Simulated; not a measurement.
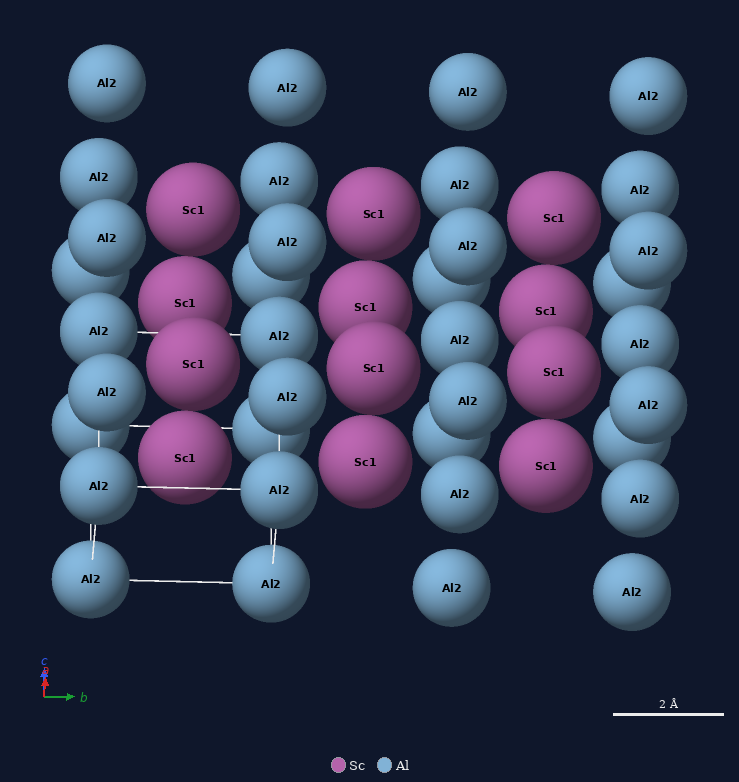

**Figure 1.** The starting structure (spheres-only view of the cell of the calculation, repeated 2 × 3 × 2, seen at an oblique angle; atoms are numbered from 1 in the order of the input).

## Geometry relaxation of ScAl

- system: ScAl (Pm-3m, 2 atoms in the cell)
- method: DFT LDA, scalar-relativistic, plane waves, PAW, no spin polarisation

The structure derives from a Materials Project entry. It belongs to a series of runs on one base structure; here: cell and atoms relaxed tightly for response. Figures and captions count atoms from 1; the log counts them from 0 in places.

## The input
```yaml
crystal:
  lattice:
    - [3.3076961071, 0.0, 0.0]
    - [0.0, 3.3076961071, 0.0]
    - [0.0, 0.0, 3.3076961071]
  atoms:
    - { symbol: Sc, position: [0.5, 0.5, 0.5] }
    - { symbol: Al, position: [0.0, 0.0, 0.0] }
basis:
  ecutwfc: 420
kpoints:
  mp_grid: { grid: [12, 12, 12] }
hamiltonian:
  xc: lda
scf:
  occupations: { method: fermi_dirac, width: 0.15 }
output:
  forces: true
  stress: true
  eigenvalues: true
  write_density: true
  write_potential: true
  elf: true
  volumetric_format: npy
relax:
  adjacent_minimum: "off"
  f_tol: 0.001
  max_steps: 60
  cell: { stress_tol: 0.01 }
```

Hardware: 1 thread of Intel Xeon @ 2.90GHz (Ice Lake), 192 GiB of memory available, shared host.

Launched with:
```bash
dft run input.yaml --threads 1 --pin off --max-ram 3072MiB --backend cpu --events-out ev --progress --plain --runs-dir out
```

## Output
```
Engine: dft, x86_64-unknown-linux-gnu
Pseudopotentials: kind: paw
Pseudopotential: Sc, paw, valence charge 11, recommended cutoff 420 eV (normal), Sc.paw
Pseudopotential: Al, paw, valence charge 3, recommended cutoff 420 eV (normal), Al.paw
Functional definition: SPW92
  exchange = slater_x
  correlation = pw_c
Crystal: 2 atoms, lattice volume = 36.189 Å³
Basis set: ecut = 420 eV, 739 PW (Γ)
Bands: 11, of which v1, the nominal top of the filled ones, is band 7 counted from 1 (6 counted from 0)
Symmetry: 48 space group operations
Space group: Pm-3m (ITA 221), of the structure as read, at distance tolerance 3.3e-5 Å
k-points: 84 of 1728
Non-local potential: Sc, projectors of the file, l = 0: 3, l = 1: 2, l = 2: 3, l = 3: 1
Non-local potential: Al, projectors of the file, l = 0: 2, l = 1: 2, l = 2: 1
PAW form: soft (Blöchl's): semilocal exchange-correlation on the pseudo side does not see the compensation charge
PAW frozen core: Sc, regenerated for the run's functional, and the local potential with it (the file was generated under x = pbe(κ = 0.804, μ = 0.2195149727645171), c = pbe(β = 0.06672455060314922))
PAW frozen core: Al, regenerated for the run's functional, and the local potential with it (the file was generated under x = pbe(κ = 0.804, μ = 0.2195149727645171), c = pbe(β = 0.06672455060314922))
PAW one-centre angular grid: Sc, 590 points (default); XC on 64 Gauss nodes
PAW one-centre angular grid: Al, 110 points (default); XC on 64 Gauss nodes
Initial density: superposition of atomic densities (neutral atoms: chi_scale 0, normalization atom), corrected by the library's trained network
Initial wavefunctions: pseudopotential atomic-orbital guess
Functional: x = slater, c = lda
SCF iter   1: F=—  HF=-2602.904558 eV  |F-HF|=—  |Δ(HF+E_count)|=         —  Δρ=4.20e-3  dr2=7.19e-3  ethr=1.77e-3  ⟨swp⟩=5.0  Hψ=4906  notcnv=0
preconditioner: auto → none  [metal: Δε(μ)=0.052 eV  Ē_g=5.084 eV  σ=0.150 eV  W_gap=0.09  n_scr=6 (ndim 8)  ℏωp=15.1 eV  f_vac=0.000  D(μ)=0.93/eV (n_scr^D=6)  sad-step TF]
SCF iter   2: F=—  HF=-2602.903405 eV  |F-HF|=—  |Δ(HF+E_count)|=   1.15e-3  Δρ=2.56e-3  dr2=2.33e-3  ethr=5.14e-5  ⟨swp⟩=1.0  Hψ=1596  notcnv=0
SCF iter   3: F=—  HF=-2602.903043 eV  |F-HF|=—  |Δ(HF+E_count)|=   3.62e-4  Δρ=5.53e-4  dr2=1.82e-4  ethr=1.66e-5  ⟨swp⟩=1.9  Hψ=1125  notcnv=0
SCF iter   4: F=—  HF=-2602.902992 eV  |F-HF|=—  |Δ(HF+E_count)|=   5.03e-5  Δρ=1.48e-4  dr2=7.51e-6  ethr=1.30e-6  ⟨swp⟩=2.9  Hψ=1697  notcnv=0
SCF iter   5: F=—  HF=-2602.902993 eV  |F-HF|=—  |Δ(HF+E_count)|=   1.71e-7  Δρ=1.23e-5  dr2=5.36e-8  ethr=5.37e-8  ⟨swp⟩=2.7  Hψ=1548  notcnv=0
SCF iter   6: F=-2602.902993 eV  HF=-2602.902993 eV  |F-HF|=6.00e-11  |Δ(HF+E_count)|=   2.74e-8  Δρ=1.32e-6  dr2=4.07e-10  ethr=3.83e-10  ⟨swp⟩=4.6  Hψ=4443  notcnv=0
the search or the solves at the SCF's close seem to have found levels that the self-consistency loop had missed (the run counts 1). By its estimate they hold under 1e-12 electrons; where the run keeps them, the occupations were computed again with them
SCF 1 converged in 6 iterations: F = -2602.902993 eV  dr2 = 4.07e-10
  greatest PAW one-centre occupation: 0.998 electrons in one spin orbital (limit 2), on the Sc atom at site 0 (counted from 0), in its partial waves of l = 0
relax step   1: F+E_penalty+E_count = -2602.90299260 eV  Δ(F+E_penalty+E_count) = +0.000e0 eV  max|allowed force component| = 1.579e-29 eV/Å  Δτ_max = 0.0000 Å  P = +0.209 GPa  Ω = 36.189 Å³  (6 SCF iters, dr2 threshold 1.00e-7 eV, accepted)
Crystal: 2 atoms, lattice volume = 36.352 Å³
Initial density: handed on by an earlier stage of this run
Initial wavefunctions: those handed on with the density
iter 1 solved again at ethr=2.60e-8 eV; its pass at ethr=3.10e-3 eV (dr2=3.64e-6 eV) is discarded
SCF iter   1: F=—  HF=-2602.902976 eV  |F-HF|=—  |Δ(HF+E_count)|=         —  Δρ=1.06e-4  dr2=4.41e-6  ethr=2.60e-8  ⟨swp⟩=2.0  Hψ=6242  notcnv=0
preconditioner: auto → none  [metal: Δε(μ)=0.047 eV  Ē_g=5.102 eV  σ=0.150 eV  W_gap=0.08  n_scr=6 (ndim 8)  ℏωp=15.1 eV  f_vac=0.000  D(μ)=0.92/eV (n_scr^D=6)]
SCF iter   2: F=—  HF=-2602.902974 eV  |F-HF|=—  |Δ(HF+E_count)|=   2.09e-6  Δρ=5.00e-5  dr2=8.67e-7  ethr=2.60e-8  ⟨swp⟩=1.6  Hψ=986  notcnv=0
SCF iter   3: F=—  HF=-2602.902974 eV  |F-HF|=—  |Δ(HF+E_count)|=   3.66e-7  Δρ=3.53e-5  dr2=7.00e-7  ethr=6.19e-9  ⟨swp⟩=2.9  Hψ=1631  notcnv=0
SCF iter   4: F=-2602.902974 eV  HF=-2602.902974 eV  |F-HF|=5.89e-10  |Δ(HF+E_count)|=   2.03e-7  Δρ=2.25e-6  dr2=1.85e-9  ethr=7.82e-10  ⟨swp⟩=4.9  Hψ=4971  notcnv=0
SCF 2 converged in 4 iterations: F = -2602.902974 eV  dr2 = 1.85e-9
relax step   2: F+E_penalty+E_count = -2602.90297382 eV  Δ(F+E_penalty+E_count) = +1.878e-5 eV  max|allowed force component| = 5.267e-30 eV/Å  Δτ_max = 0.0000 Å  P = -0.178 GPa  Ω = 36.352 Å³  energy of the carried Pulay correction = -3.400e-5 eV  (4 SCF iters, dr2 threshold 1.09e-7 eV, accepted)
Crystal: 2 atoms, lattice volume = 36.277 Å³
iter 1 solved again at ethr=5.66e-9 eV; its pass at ethr=3.10e-3 eV (dr2=7.92e-7 eV) is discarded
SCF iter   1: F=—  HF=-2602.903032 eV  |F-HF|=—  |Δ(HF+E_count)|=         —  Δρ=4.89e-5  dr2=9.60e-7  ethr=5.66e-9  ⟨swp⟩=2.0  Hψ=6193  notcnv=0
preconditioner: auto → none  [metal: Δε(μ)=0.049 eV  Ē_g=5.110 eV  σ=0.150 eV  W_gap=0.08  n_scr=6 (ndim 8)  ℏωp=15.1 eV  f_vac=0.000  D(μ)=0.92/eV (n_scr^D=6)]
SCF iter   2: F=—  HF=-2602.903032 eV  |F-HF|=—  |Δ(HF+E_count)|=   4.62e-7  Δρ=2.29e-5  dr2=1.86e-7  ethr=5.66e-9  ⟨swp⟩=1.7  Hψ=986  notcnv=0
SCF iter   3: F=—  HF=-2602.903032 eV  |F-HF|=—  |Δ(HF+E_count)|=   8.40e-8  Δρ=1.59e-5  dr2=1.41e-7  ethr=5.65e-10  ⟨swp⟩=7.8  Hψ=5501  notcnv=0
SCF iter   4: F=-2602.903031 eV  HF=-2602.903031 eV  |F-HF|=1.58e-10  |Δ(HF+E_count)|=   4.09e-8  Δρ=1.06e-6  dr2=4.12e-10  ethr=5.65e-10  ⟨swp⟩=4.4  Hψ=4682  notcnv=0
SCF 3 converged in 4 iterations: F = -2602.903031 eV  dr2 = 4.12e-10
relax step   3: F+E_penalty+E_count = -2602.90303149 eV  Δ(F+E_penalty+E_count) = -5.767e-5 eV  max|allowed force component| = 6.393e-30 eV/Å  Δτ_max = 0.0000 Å  P = -0.001 GPa  Ω = 36.277 Å³  energy of the carried Pulay correction = -1.836e-5 eV  (4 SCF iters, dr2 threshold 7.92e-8 eV, accepted)
Initial wavefunctions: pseudopotential atomic-orbital guess (no wavefunctions were taken with the density)
iter 1 solved again at ethr=3.47e-9 eV; its pass at ethr=3.10e-3 eV (dr2=4.86e-7 eV) is discarded
SCF iter   1: F=—  HF=-2602.903055 eV  |F-HF|=—  |Δ(HF+E_count)|=         —  Δρ=2.23e-6  dr2=6.55e-10  ethr=3.47e-9  ⟨swp⟩=3.0  Hψ=7937  notcnv=0
SCF iter   2: F=—  HF=-2602.903055 eV  |F-HF|=—  |Δ(HF+E_count)|=  2.74e-10  Δρ=1.07e-6  dr2=1.07e-10  ethr=4.68e-12  ⟨swp⟩=2.0  Hψ=1469  notcnv=0
SCF iter   3: F=—  HF=-2602.903055 eV  |F-HF|=—  |Δ(HF+E_count)|=  1.58e-10  Δρ=4.13e-7  dr2=6.73e-11  ethr=7.66e-13 (applied; sched 1.00e-12)  ⟨swp⟩=2.0  Hψ=1573  notcnv=0
SCF iter   4: F=—  HF=-2602.903055 eV  |F-HF|=—  |Δ(HF+E_count)|=  1.41e-11  Δρ=1.10e-7  dr2=1.45e-12  ethr=4.81e-13 (applied; sched 1.00e-12)  ⟨swp⟩=2.6  Hψ=1572  notcnv=0
SCF iter   5: F=-2602.903055 eV  HF=-2602.903055 eV  |F-HF|=9.09e-13  |Δ(HF+E_count)|=  4.55e-13  Δρ=8.76e-9  dr2=9.83e-15  ethr=1.00e-12  ⟨swp⟩=3.9  Hψ=2635  notcnv=0
SCF 4 converged in 5 iterations: F = -2602.903055 eV  dr2 = 9.83e-15
relax step   4: F+E_penalty+E_count = -2602.90305474 eV  Δ(F+E_penalty+E_count) = -2.325e-5 eV  max|allowed force component| = 5.801e-30 eV/Å  Δτ_max = 0.0000 Å  P = +0.000 GPa  Ω = 36.277 Å³  stress off target by 2.08e-4 GPa  SCF on the basis re-selected at this cell (its energy is not comparable with the rows above)  (5 SCF iters)
```

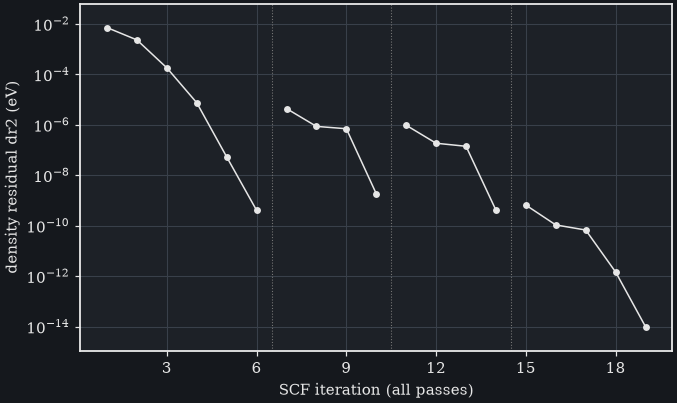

**Figure 2.** Convergence of the self-consistent field: density residual dr2 against the SCF iteration. The dotted lines part the SCF passes of the relaxation: geometry steps, rejected trials and re-solves on a re-selected basis. The passes take 6, 4, 4 and 5 iterations.

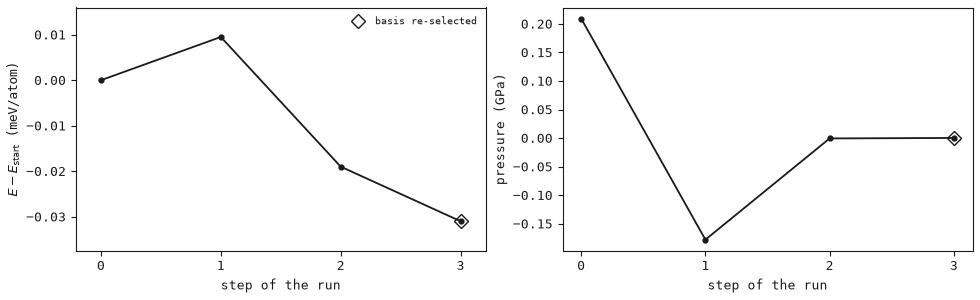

**Figure 3.** Progress of the relaxation, step by step (the first geometry is step 0 here and step 1 in the log). The energy falls by next to nothing (0.0 meV per atom) in 2 geometry steps. All forces vanish by symmetry, so only the cell relaxes. Pressure: 0.21 GPa at the start and 0.00 GPa at the end. No atom moves by more than 0.005 Å relative to the cell. The volume changes by +0.2 %, with a = b = c 3.308 → 3.310 Å (+0.1 %). The space group stays Pm-3m (No. 221). A last SCF at the same geometry on a re-selected plane-wave basis shifts the energy by next to nothing (0.0 meV per atom).

```
basis re-selected at this cell: Δ(F+E_penalty+E_count) = -2.325e-5 eV, ΔP = +0.001 GPa vs the last step (what re-selecting the basis moved, of the pressure what is left beyond the Pulay correction that the steps carried, after the strain that the cell walked since its last selection, with what the two solves' SCF thresholds leave and, on support functions, any second-order correction that the steps lacked; it is no measure of the basis error at this ecutwfc). This SCF's stress stands 2.08e-4 GPa from its target on what of the cell is left free (relax.cell.stress_tol is 1.00e-2 GPa) and its largest allowed force component is 5.80e-30 eV/Å (relax.f_tol is 1.00e-3 eV/Å): within both
SCF converged after 5 iterations
Free energy (F): -2602.903055 eV
Harris-Foulkes:  -2602.903055 eV  (|F-HF|=9.09e-13)
Internal energy: -2602.830094 eV  (E = F + TS)
E sigma→0 (E₀):  -2602.866574 eV
Entropy (-TS):   -0.072961 eV (-36.480 meV/atom)
Fermi energy:    9.957282 eV
--- Per-component energies (eV) ---
  E_band       = -142.862154
  E_kinetic    = 286.377515
  E_local      = -899.984038  (includes V_loc(G=0)·N_el)
  E_nonlocal   = 98.365024
  E_hartree    = 326.778180
  E_xc         = -143.551885
  E_vxc        = -159.264872  (∫ρ·V_xc dr)
  E_paw        = -1353.843693  (= ΣΔE_a)
  E_vpaw       = -121.912147  (= ΣTr[D̂ρ^β])
  E_aug_tail   = 0.000006  (compensation charges beyond the density's cutoff)
  E_ewald      = -917.331841
  E_core_change = 0.360639  (= ΣΔE_core)
  E_smearing   = -0.072961  (= −TS)
  E_closure    = 0.000000  (closes the sum)
  Σ components = -2602.903055   (vs F -2602.903055, Δ=0.00e0)
--- Forces (eV/Å), atoms counted from 1 ---
  atom   1  Sc     0.00000000    -0.00000000    -0.00000000
  atom   2  Al     0.00000000     0.00000000    -0.00000000
  max |Σ_I F_I| component: 1.15e-29 eV/Å
--- Stress (GPa, compression-positive) ---
        0.000208      -0.000000      -0.000000
       -0.000000       0.000208       0.000000
       -0.000000       0.000000       0.000208
  P = ⅓ Tr σ = 0.0002 GPa (0.002 kbar)
--- Band table (eV; the first three rows and the last of 84) ---
  k-point 0: bands = ["-38.7997", "-17.6614", "-17.6614", "-17.6614", "1.3728", "9.2263", "9.2263", "12.8046", "12.8046", "12.8046", "13.9447"]
  k-point 1: bands = ["-38.7983", "-17.6768", "-17.6600", "-17.6600", "1.4769", "9.1371", "9.2792", "12.4708", "12.4708", "12.8207", "13.6532"]
  k-point 2: bands = ["-38.7947", "-17.7186", "-17.6563", "-17.6563", "1.7843", "8.7799", "9.4309", "11.9333", "11.9333", "12.8654", "13.2216"]
  k-point 83: bands = ["-38.7424", "-17.8222", "-17.8222", "-17.8222", "7.3213", "7.3213", "7.3213", "9.6912", "13.1206", "13.1206", "13.1206"]
--- Relaxed structure (3 steps of the walk, 3 accepted, 1 SCFs on fresh bases) ---
  F+E_penalty+E_count = -2602.90305474 eV   max|allowed force component| = 5.801e-30 eV/Å   (the final SCF, on the basis selected at the relaxed cell)
  cell:  # Å, volume = 36.2771 Å³
    - [3.3103785510973096, -1.5911491532730484e-34, 1.6049416203226965e-35]
    - [-2.8751024495312053e-34, 3.3103785510973096, 0.0]
    - [1.6049416203226965e-35, 0.0, 3.3103785510973096]
  atoms:
    - { symbol: Sc, position: [0.5, 0.5, 0.5] }
    - { symbol: Al, position: [-1.0159175476667054e-35, 4.927958253682775e-37, 4.548884541855932e-37] }
```

## Trajectory as extended XYZ (Å, eV, eV/Å), 4 frames, from step=1 to step=4
```
2
Lattice="3.3077 0.0000 0.0000 0.0000 3.3077 0.0000 0.0000 0.0000 3.3077" Properties=species:S:1:pos:R:3:forces:R:3 step=1 energy=-2602.90299 pressure_GPa=0.21
Sc    1.6538    1.6538    1.6538    0.0000   0.0000   0.0000
Al    0.0000    0.0000    0.0000    0.0000   0.0000   0.0000
2
Lattice="3.3127 0.0000 0.0000 0.0000 3.3127 0.0000 0.0000 0.0000 3.3127" Properties=species:S:1:pos:R:3:forces:R:3 step=2 energy=-2602.90297 pressure_GPa=-0.18
Sc    1.6563    1.6563    1.6563    0.0000   0.0000   0.0000
Al    0.0000    0.0000    0.0000    0.0000   0.0000   0.0000
2
Lattice="3.3104 0.0000 0.0000 0.0000 3.3104 0.0000 0.0000 0.0000 3.3104" Properties=species:S:1:pos:R:3:forces:R:3 step=3 energy=-2602.90303 pressure_GPa=-0.00
Sc    1.6552    1.6552    1.6552    0.0000   0.0000   0.0000
Al    0.0000    0.0000    0.0000    0.0000   0.0000   0.0000
2
Lattice="3.3104 0.0000 0.0000 0.0000 3.3104 0.0000 0.0000 0.0000 3.3104" Properties=species:S:1:pos:R:3:forces:R:3 step=4 energy=-2602.90306 pressure_GPa=0.00
Sc    1.6552    1.6552    1.6552    0.0000   0.0000   0.0000
Al    0.0000    0.0000    0.0000    0.0000   0.0000   0.0000
```

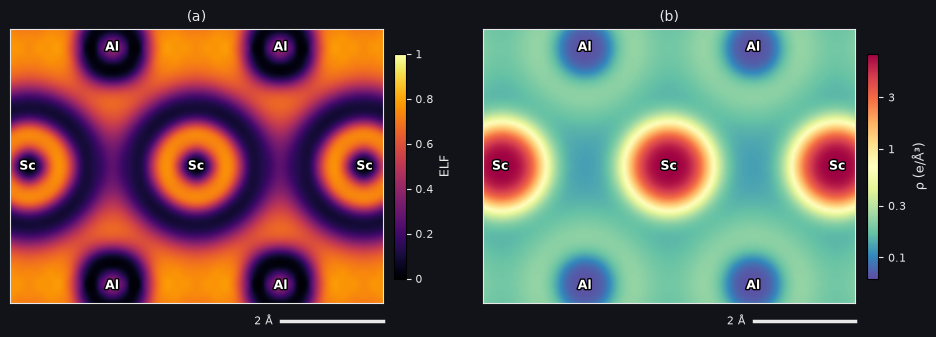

**Figure 4.** (a) ELF; (b) valence electron density on the (011̄) plane of the conventional cell. Atoms in the plane: Sc and Al. Sc–Al (2.87 Å): ρ is about 0.17 e/Å³ halfway; the ELF is about 0.25 at the midpoint (no shared electron pair). Away from the nuclei the density in this plane falls to 0.13 e/Å³ at its lowest. The strong features right at Sc lie inside the PAW spheres (semicore, d or f shells) and say nothing about bonding. The fields are those of the smooth PAW valence density.

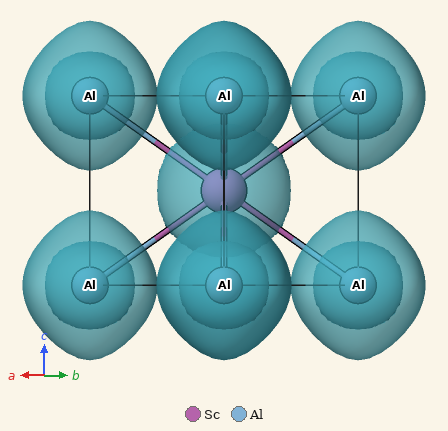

**Figure 5.** Isosurface of the valence electron density at 0.2 e/Å³ (cyan), seen along [110]. Sticks mark near contacts. The outline is the cell set on symmetry axes. At this value the density breaks into separate islands; it holds about 70 % of the electrons treated as valence (semicore included). It is pinched off along the Sc–Al (2.87 Å) contacts. On the grid the lowest density along these lines, outside the cores, is 0.17 e/Å³ (Sc–Al, 2.87 Å).

## Key numbers

| quantity | value |
| --- | --- |
| outcome | converged |
| space group (tolerance 0.01 Å) | Pm-3m (221) |
| electrons treated | 14 |
| free energy | −2602.9031 eV |
| Fermi energy | 9.957 eV |
| gap on the k-point mesh | none (metallic) |
| pressure | 0.00 GPa |
| final volume | 36.28 Å³ |
| largest force (length of the vector) at the end | under 0.001 eV/Å |
| final cell | a = 3.310 Å, b = 3.310 Å, c = 3.310 Å, α = 90.00°, β = 90.00°, γ = 90.00° |
| wall time | 7.9 s |
| peak memory | 0.39 GiB |

## Notes

Results are sensitive to the k-point mesh.
